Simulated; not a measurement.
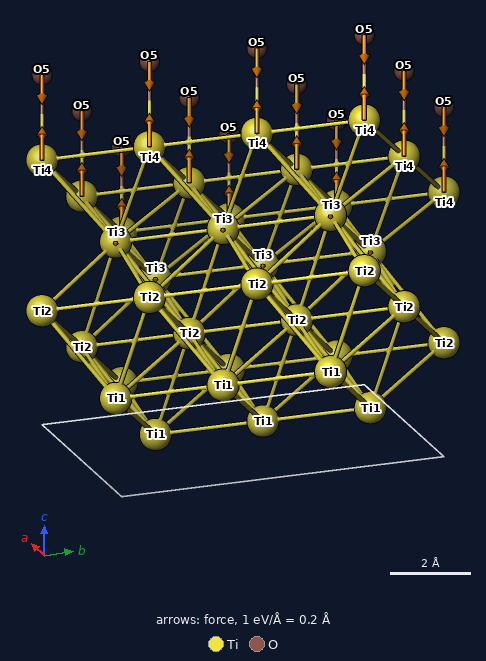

Starting geometry of a slab of composition Ti₄O (cut from the Fm-3m phase) with the computed forces as orange arrows. A ball-and-stick model of the 2 × 3 repeat of the cell, outlined in the plane, without the vacuum, seen from a free direction.

Case: O put at a top Ti site. The slab is the (1 0 0) face of Ti with O on it. 2 atoms are held fixed.

Method: DFT PBEsol, scalar-relativistic, plane waves, PAW. Settings: plane-wave cutoff 420 eV; k-point mesh 10 × 10 × 1; occupations gaussian; smearing width 0.1 eV; no spin polarisation; dipole correction; atoms relaxed in a fixed cell; force threshold 0.03 eV/Å; at most 70 steps.

Is this structure relaxed? If not, where do the atoms go?

It isn't relaxed: the largest force vector, on Ti4, is 4.58 eV/Å. The atoms end up moving mostly along the starting forces (cosine between the two patterns 0.97). The energy falls by 3.086 eV per cell of the calculation in 6 geometry steps. Largest force component left free by the constraints: 4.6 eV/Å at the start, 0.0017 eV/Å at the end. O5 moves most: 0.39 Å along the normal (−c). Largest moves by element: O 0.39 Å, Ti 0.28 Å. The cell stays as it was. Some distances before and after: Ti4–O5 2.260 → 1.589 Å, Ti3–Ti4 2.760 → 3.044 Å, Ti2–Ti3 2.940 → 2.858 Å. The run took 2.7 min on 1 thread of Intel(R) Xeon(R) Platinum 8375C CPU @ 2.90GHz (Ice Lake), on a shared host, peak memory 0.5 GiB.

Limits of the set-up: the periodic images lie only 2.9 Å apart, so the values are limited by the cell's size.
